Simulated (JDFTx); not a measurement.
Te: geometry relaxation (part 1 of 2)

System: Te (R-3m, 1 atom in the cell).
Method: Kohn-Sham DFT of a periodic cell, TPSS, SG15-PBE-1.2, no spin polarisation (JDFTx 1.7.0 (patched build)).

The structure derives from a Materials Project entry.

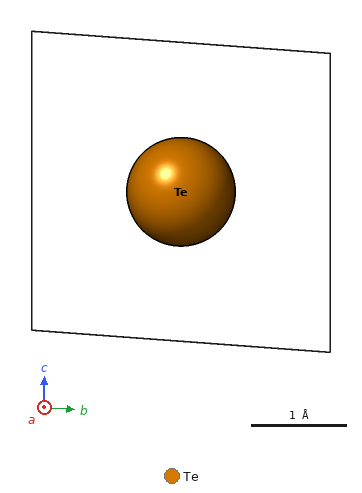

*The structure as given in the input (ball-and-stick view of the cell of the calculation, along the a axis). An atom can appear more than once, as a periodic image.*

Near neighbours in the periodic cell (some may lie outside the picture): Te has 6 Te at 3.15 Å.

The input
```
lattice \
    2.3059043427    -2.3059043427     0.0000000000 \
    1.3313144930     1.3313144930    -2.6626289860 \
    1.6909537039     1.6909537039     1.6909537039
latt-scale 1.889726124626 1.889726124626 1.889726124626
coords-type Lattice
ion Te     0.5000000000     0.5000000000     0.5000000000 1

ion-species pseudo/Te.upf
elec-cutoff 40
elec-ex-corr mgga-TPSS
kpoint-folding 4 4 4
elec-smearing Fermi 0.0018374661
elec-n-bands 14
electronic-SCF nIterations 100 energyDiffThreshold 1e-09
electronic-minimize nIterations 30 energyDiffThreshold 1e-7
forces-output-coords Cartesian
lattice-minimize nIterations 40 energyDiffThreshold 1e-6

dump-name run.$VAR
dump End Ecomponents EigStats BandEigs Kpoints Forces Stress ElecDensity KEdensity
```

Launch command:
```bash
jdftx -c 1 -i Te.in -o Te.out
```

The program's output
```
*************** JDFTx 1.7.0 (patched build) ***************

Input parsed successfully to the following command list (including defaults):
[... the input with its defaults ...]

---------- Setting up symmetries ----------

Found 12 point-group symmetries of the bravais lattice
Found 12 space-group symmetries with basis
Applied RMS atom displacement 0 bohrs to make symmetries exact.

---------- Initializing the Grid ----------
R =
[      4.35753     -4.35753            0  ]
[      2.51582      2.51582     -5.03164  ]
[      3.19544      3.19544      3.19544  ]
unit cell volume = 210.185
G =
[   0.720958   0.416245   0.655433  ]
[  -0.720958   0.416245   0.655433  ]
[ 5.43842e-18   -0.83249   0.655433  ]
Minimum fftbox size, Smin = [  36  36  36  ]
Chosen fftbox size, S = [  36  36  36  ]

---------- Exchange Correlation functional ----------
Initalized TPSS mGGA exchange.
Initalized TPSS mGGA correlation.

---------- Setting up pseudopotentials ----------
Width of ionic core gaussian charges (only for fluid interactions / plotting) set to 0

Reading pseudopotential file 'pseudo/Te.upf':
  'Te' pseudopotential, 'PBE' functional
  Generated using ONCVPSP code by D. R. Hamann
  16 valence electrons, 0 orbitals, 6 projectors, 602 radial grid points, with lMax = 2
  Core radius for overlap checks: 2.40 bohrs.

Initialized 1 species with 1 total atoms.

Folded 1 k-points by 4x4x4 to 64 k-points.

---------- Setting up k-points, bands, fillings ----------
Reduced to 13 k-points under symmetry.
Computing the number of bands and number of electrons
Calculating initial fillings.
nElectrons:  16.000000   nBands: 14   nStates: 13

----- Setting up reduced wavefunction bases (one per k-point) -----
average nbasis = 2539.797 , ideal nbasis = 2539.718

---------- Setting up ewald sum ----------
Optimum gaussian width for ewald sums = 2.371833 bohr.
Real space sum over 1331 unit cells with max indices [  5  5  5  ]
Reciprocal space sum over 1331 terms with max indices [  5  5  5  ]

---------- Allocating electronic variables ----------
Initializing wave functions:  (No orbitals for LCAO)  bandwidth-limited random numbers

--------- Lattice Minimization ---------

Setting the auxilliary hamiltonian equal to the subspace hamiltonian.

-------- Electronic minimization -----------
Will mix electronic and kinetic density at each iteration.
	FillingsUpdate:  mu: +1.030927764  nElectrons: 16.000000
	FillingsUpdate:  mu: -1.269168509  nElectrons: 16.000000
SCF: Cycle:  0   F: -76.226564337870826   dF: -2.471e+01   |Residual|: 5.813e+00   |deigs|: 1.983e+00
	FillingsUpdate:  mu: -0.565324079  nElectrons: 16.000000
SCF: Cycle:  1   F: -82.793739126229482   dF: -6.567e+00   |Residual|: 9.318e+00   |deigs|: 4.916e-01
	FillingsUpdate:  mu: -0.903219050  nElectrons: 16.000000
SCF: Cycle:  2   F: -79.892373842179467   dF: +2.901e+00   |Residual|: 1.637e+01   |deigs|: 5.093e-01
	FillingsUpdate:  mu: +0.555834805  nElectrons: 16.000000
SCF: Cycle:  3   F: -87.109752328321989   dF: -7.217e+00   |Residual|: 3.858e+00   |deigs|: 2.009e+00
	FillingsUpdate:  mu: +0.498272280  nElectrons: 16.000000
SCF: Cycle:  4   F: -87.215345600084873   dF: -1.056e-01   |Residual|: 3.245e+00   |deigs|: 1.117e-01
	FillingsUpdate:  mu: +0.386242205  nElectrons: 16.000000
SCF: Cycle:  5   F: -87.267198323978661   dF: -5.185e-02   |Residual|: 8.546e-01   |deigs|: 8.752e-02
	FillingsUpdate:  mu: +0.378052508  nElectrons: 16.000000
SCF: Cycle:  6   F: -87.266759263862312   dF: +4.391e-04   |Residual|: 7.709e-01   |deigs|: 1.591e-02
	FillingsUpdate:  mu: +0.377935024  nElectrons: 16.000000
SCF: Cycle:  7   F: -87.269029838241181   dF: -2.271e-03   |Residual|: 1.439e-01   |deigs|: 1.355e-02
	FillingsUpdate:  mu: +0.376977951  nElectrons: 16.000000
SCF: Cycle:  8   F: -87.269191127877775   dF: -1.613e-04   |Residual|: 4.916e-02   |deigs|: 2.618e-03
	FillingsUpdate:  mu: +0.371483785  nElectrons: 16.000000
SCF: Cycle:  9   F: -87.269536743198685   dF: -3.456e-04   |Residual|: 2.056e-02   |deigs|: 1.029e-02
	FillingsUpdate:  mu: +0.371675158  nElectrons: 16.000000
SCF: Cycle: 10   F: -87.269564065361635   dF: -2.732e-05   |Residual|: 9.592e-03   |deigs|: 1.138e-03
	FillingsUpdate:  mu: +0.371771560  nElectrons: 16.000000
SCF: Cycle: 11   F: -87.269577190579767   dF: -1.313e-05   |Residual|: 5.517e-03   |deigs|: 9.610e-04
	FillingsUpdate:  mu: +0.371839073  nElectrons: 16.000000
SCF: Cycle: 12   F: -87.269577270057582   dF: -7.948e-08   |Residual|: 3.974e-03   |deigs|: 9.493e-05
	FillingsUpdate:  mu: +0.371776369  nElectrons: 16.000000
SCF: Cycle: 13   F: -87.269577430933850   dF: -1.609e-07   |Residual|: 2.416e-04   |deigs|: 3.106e-04
	FillingsUpdate:  mu: +0.371783051  nElectrons: 16.000000
SCF: Cycle: 14   F: -87.269577433250618   dF: -2.317e-09   |Residual|: 1.292e-04   |deigs|: 9.296e-05
	FillingsUpdate:  mu: +0.371773376  nElectrons: 16.000000
SCF: Cycle: 15   F: -87.269577437678876   dF: -4.428e-09   |Residual|: 7.881e-05   |deigs|: 4.514e-05
	FillingsUpdate:  mu: +0.371776739  nElectrons: 16.000000
SCF: Cycle: 16   F: -87.269577437885104   dF: -2.062e-10   |Residual|: 1.884e-05   |deigs|: 1.115e-05
	FillingsUpdate:  mu: +0.371775430  nElectrons: 16.000000
SCF: Cycle: 17   F: -87.269577437900736   dF: -1.563e-11   |Residual|: 2.651e-06   |deigs|: 3.570e-06
SCF: Converged (|Delta E|<1.000000e-09 for 2 iters).

Setting wave functions to eigenvectors of Hamiltonian
# Lattice vectors:
R =
[      4.35753     -4.35753            0  ]
[      2.51582      2.51582     -5.03164  ]
[      3.19544      3.19544      3.19544  ]
unit cell volume = 210.185

# Strain tensor in Cartesian coordinates:
[            0            0            0  ]
[            0            0            0  ]
[            0            0            0  ]

# Stress tensor in Cartesian coordinates [Eh/a0^3]:
[ -1.24463e-05            0            0  ]
[            0 -1.24463e-05            0  ]
[            0            0  -4.3949e-05  ]

# Ionic positions in lattice coordinates:
ion Te   0.500000000000000   0.500000000000000   0.500000000000000 1

# Forces in Cartesian coordinates:
force Te  -0.000000000000000   0.000000000000000  -0.000000000000000 1

# Energy components:
   Eewald =      -61.1361364012424175
       EH =       20.5230928980510008
     Eloc =      -59.9679722586157240
      Enl =      -21.7149369014502973
      Exc =       -9.1252241038897584
       KE =       44.1520412697571700
-------------------------------------
     Etot =      -87.2691354973900388
       TS =        0.0004419405106947
-------------------------------------
        F =      -87.2695774379007361

LatticeMinimize: Iter:   0  F: -87.269577437900736  |grad|_K:  1.674e-03

-------- Electronic minimization -----------
Will mix electronic and kinetic density at each iteration.
	FillingsUpdate:  mu: +0.371775430  nElectrons: 16.000000
	FillingsUpdate:  mu: +0.371449531  nElectrons: 16.000000
SCF: Cycle:  0   F: -87.269579457251169   dF: -4.197e-06   |Residual|: 6.677e-03   |deigs|: 1.827e-06
	FillingsUpdate:  mu: +0.371489254  nElectrons: 16.000000
SCF: Cycle:  1   F: -87.269580070843091   dF: -6.136e-07   |Residual|: 3.943e-03   |deigs|: 2.105e-04
	FillingsUpdate:  mu: +0.371537461  nElectrons: 16.000000
SCF: Cycle:  2   F: -87.269580190164902   dF: -1.193e-07   |Residual|: 9.063e-04   |deigs|: 2.507e-04
	FillingsUpdate:  mu: +0.371525931  nElectrons: 16.000000
SCF: Cycle:  3   F: -87.269580208385733   dF: -1.822e-08   |Residual|: 2.383e-04   |deigs|: 5.847e-05
	FillingsUpdate:  mu: +0.371524976  nElectrons: 16.000000
SCF: Cycle:  4   F: -87.269580210285199   dF: -1.899e-09   |Residual|: 1.285e-04   |deigs|: 1.211e-05
	FillingsUpdate:  mu: +0.371526424  nElectrons: 16.000000
SCF: Cycle:  5   F: -87.269580210598832   dF: -3.136e-10   |Residual|: 3.200e-05   |deigs|: 6.754e-06
	FillingsUpdate:  mu: +0.371527116  nElectrons: 16.000000
SCF: Cycle:  6   F: -87.269580210679436   dF: -8.060e-11   |Residual|: 2.191e-05   |deigs|: 2.433e-06
SCF: Converged (|Delta E|<1.000000e-09 for 2 iters).

Setting wave functions to eigenvectors of Hamiltonian
LatticeMinimize: 	Wolfe criterion not satisfied: alpha: 1  (E-E0)/|gdotd0|: -0.989932  gdotd/gdotd0: 0.980145 (taking cubic step)

-------- Electronic minimization -----------
Will mix electronic and kinetic density at each iteration.
	FillingsUpdate:  mu: +0.371527116  nElectrons: 16.000000
	FillingsUpdate:  mu: +0.370873966  nElectrons: 16.000000
SCF: Cycle:  0   F: -87.269583140152619   dF: -1.740e-05   |Residual|: 1.502e-02   |deigs|: 2.805e-06
	FillingsUpdate:  mu: +0.370959401  nElectrons: 16.000000
SCF: Cycle:  1   F: -87.269584881497991   dF: -1.741e-06   |Residual|: 7.825e-03   |deigs|: 4.484e-04
	FillingsUpdate:  mu: +0.371039061  nElectrons: 16.000000
SCF: Cycle:  2   F: -87.269585496653463   dF: -6.152e-07   |Residual|: 1.479e-03   |deigs|: 4.388e-04
	FillingsUpdate:  mu: +0.371017217  nElectrons: 16.000000
SCF: Cycle:  3   F: -87.269585547522055   dF: -5.087e-08   |Residual|: 8.284e-04   |deigs|: 1.293e-04
	FillingsUpdate:  mu: +0.371027345  nElectrons: 16.000000
SCF: Cycle:  4   F: -87.269585558282984   dF: -1.076e-08   |Residual|: 1.371e-04   |deigs|: 3.931e-05
	FillingsUpdate:  mu: +0.371028529  nElectrons: 16.000000
SCF: Cycle:  5   F: -87.269585559017798   dF: -7.348e-10   |Residual|: 3.916e-05   |deigs|: 5.715e-06
	FillingsUpdate:  mu: +0.371029741  nElectrons: 16.000000
SCF: Cycle:  6   F: -87.269585559330579   dF: -3.128e-10   |Residual|: 3.162e-05   |deigs|: 3.655e-06
SCF: Converged (|Delta E|<1.000000e-09 for 2 iters).

Setting wave functions to eigenvectors of Hamiltonian
LatticeMinimize: 	Wolfe criterion not satisfied: alpha: 3  (E-E0)/|gdotd0|: -2.8995  gdotd/gdotd0: 0.935411 (taking cubic step)

-------- Electronic minimization -----------
Will mix electronic and kinetic density at each iteration.
	FillingsUpdate:  mu: +0.371029741  nElectrons: 16.000000
	FillingsUpdate:  mu: +0.369724190  nElectrons: 16.000000
SCF: Cycle:  0   F: -87.269585975491651   dF: -6.969e-05   |Residual|: 3.027e-02   |deigs|: 5.367e-06
	FillingsUpdate:  mu: +0.369895561  nElectrons: 16.000000
SCF: Cycle:  1   F: -87.269592746033297   dF: -6.771e-06   |Residual|: 1.563e-02   |deigs|: 9.006e-04
	FillingsUpdate:  mu: +0.370052791  nElectrons: 16.000000
SCF: Cycle:  2   F: -87.269595224662467   dF: -2.479e-06   |Residual|: 2.921e-03   |deigs|: 8.684e-04
	FillingsUpdate:  mu: +0.370008693  nElectrons: 16.000000
SCF: Cycle:  3   F: -87.269595416680630   dF: -1.920e-07   |Residual|: 1.829e-03   |deigs|: 2.659e-04
	FillingsUpdate:  mu: +0.370031458  nElectrons: 16.000000
SCF: Cycle:  4   F: -87.269595466281814   dF: -4.960e-08   |Residual|: 2.778e-04   |deigs|: 9.181e-05
	FillingsUpdate:  mu: +0.370033876  nElectrons: 16.000000
SCF: Cycle:  5   F: -87.269595469679530   dF: -3.398e-09   |Residual|: 8.172e-05   |deigs|: 1.186e-05
	FillingsUpdate:  mu: +0.370036008  nElectrons: 16.000000
SCF: Cycle:  6   F: -87.269595470901280   dF: -1.222e-09   |Residual|: 5.814e-05   |deigs|: 5.508e-06
	FillingsUpdate:  mu: +0.370035522  nElectrons: 16.000000
SCF: Cycle:  7   F: -87.269595471009154   dF: -1.079e-10   |Residual|: 2.056e-05   |deigs|: 2.464e-06
	FillingsUpdate:  mu: +0.370035632  nElectrons: 16.000000
SCF: Cycle:  8   F: -87.269595471063610   dF: -5.446e-11   |Residual|: 7.410e-06   |deigs|: 1.180e-06
SCF: Converged (|Delta E|<1.000000e-09 for 2 iters).

Setting wave functions to eigenvectors of Hamiltonian
# Lattice vectors:
R =
[      4.35979     -4.35979            0  ]
[      2.51712      2.51712     -5.03425  ]
[      3.20129      3.20129      3.20129  ]
unit cell volume = 210.788

# Strain tensor in Cartesian coordinates:
[  0.000518088            0            0  ]
[            0  0.000518088            0  ]
[            0            0    0.0018301  ]

# Stress tensor in Cartesian coordinates [Eh/a0^3]:
[ -7.30743e-06            0            0  ]
[            0 -7.30743e-06            0  ]
[            0            0 -3.84507e-05  ]

# Ionic positions in lattice coordinates:
ion Te   0.500000000000000   0.500000000000000   0.500000000000000 1

# Forces in Cartesian coordinates:
force Te  -0.000000000000000  -0.000000000000000  -0.000000000000000 1

# Energy components:
   Eewald =      -61.0765014070848977
       EH =       20.5571118247267783
     Eloc =      -60.0606061426751978
      Enl =      -21.7151758226974785
      Exc =       -9.1243818629238014
       KE =       44.1503999122793545
-------------------------------------
     Etot =      -87.2691534983752462
       TS =        0.0004419726883666
-------------------------------------
        F =      -87.2695954710636101

LatticeMinimize: Iter:   1  F: -87.269595471063610  |grad|_K:  1.412e-03  alpha:  7.000e+00  linmin: -9.930e-01

-------- Electronic minimization -----------
Will mix electronic and kinetic density at each iteration.
	FillingsUpdate:  mu: +0.370035632  nElectrons: 16.000000
	FillingsUpdate:  mu: +0.362606474  nElectrons: 16.000000
SCF: Cycle:  0   F: -87.269297454635662   dF: -3.177e-03   |Residual|: 1.781e-01   |deigs|: 2.386e-04
	FillingsUpdate:  mu: +0.363539790  nElectrons: 16.000000
SCF: Cycle:  1   F: -87.269546274257962   dF: -2.488e-04   |Residual|: 9.276e-02   |deigs|: 5.293e-03
	FillingsUpdate:  mu: +0.364406553  nElectrons: 16.000000
SCF: Cycle:  2   F: -87.269633733568156   dF: -8.746e-05   |Residual|: 1.814e-02   |deigs|: 5.176e-03
	FillingsUpdate:  mu: +0.364216468  nElectrons: 16.000000
SCF: Cycle:  3   F: -87.269637996577373   dF: -4.263e-06   |Residual|: 7.193e-03   |deigs|: 1.190e-03
	FillingsUpdate:  mu: +0.364264710  nElectrons: 16.000000
SCF: Cycle:  4   F: -87.269638830157547   dF: -8.336e-07   |Residual|: 2.094e-03   |deigs|: 1.911e-04
	FillingsUpdate:  mu: +0.364279510  nElectrons: 16.000000
SCF: Cycle:  5   F: -87.269638900911872   dF: -7.075e-08   |Residual|: 9.167e-04   |deigs|: 5.211e-05
	FillingsUpdate:  mu: +0.364294621  nElectrons: 16.000000
SCF: Cycle:  6   F: -87.269638942271996   dF: -4.136e-08   |Residual|: 1.909e-04   |deigs|: 4.894e-05
	FillingsUpdate:  mu: +0.364294589  nElectrons: 16.000000
SCF: Cycle:  7   F: -87.269638944805237   dF: -2.533e-09   |Residual|: 4.947e-05   |deigs|: 5.820e-06
	FillingsUpdate:  mu: +0.364295619  nElectrons: 16.000000
SCF: Cycle:  8   F: -87.269638945744660   dF: -9.394e-10   |Residual|: 1.142e-05   |deigs|: 3.701e-06
	FillingsUpdate:  mu: +0.364296495  nElectrons: 16.000000
SCF: Cycle:  9   F: -87.269638945843369   dF: -9.871e-11   |Residual|: 3.691e-06   |deigs|: 2.081e-06
SCF: Converged (|Delta E|<1.000000e-09 for 2 iters).

Setting wave functions to eigenvectors of Hamiltonian
# Lattice vectors:
R =
[      4.36524     -4.36524            0  ]
[      2.52028      2.52028     -5.04055  ]
[       3.2241       3.2241       3.2241  ]
unit cell volume = 212.822

# Strain tensor in Cartesian coordinates:
[   0.00177094            0            0  ]
[            0   0.00177094            0  ]
[            0            0   0.00897049  ]

# Stress tensor in Cartesian coordinates [Eh/a0^3]:
[  9.75744e-06            0            0  ]
[            0  9.75744e-06            0  ]
[            0            0 -2.02914e-05  ]

# Ionic positions in lattice coordinates:
ion Te   0.500000000000000   0.500000000000000   0.500000000000000 1

# Forces in Cartesian coordinates:
force Te   0.000000000000000   0.000000000000000   0.000000000000000 1

# Energy components:
   Eewald =      -60.8757058027901934
       EH =       20.6725464140907178
     Eloc =      -60.3734720938707241
      Enl =      -21.7161404032879339
      Exc =       -9.1216164364457111
       KE =       44.1451904407082480
-------------------------------------
     Etot =      -87.2691978815956162
       TS =        0.0004410642477500
-------------------------------------
        F =      -87.2696389458433686

LatticeMinimize: Iter:   2  F: -87.269638945843369  |grad|_K:  8.784e-04  alpha:  1.000e+00  linmin: -6.669e-01
```
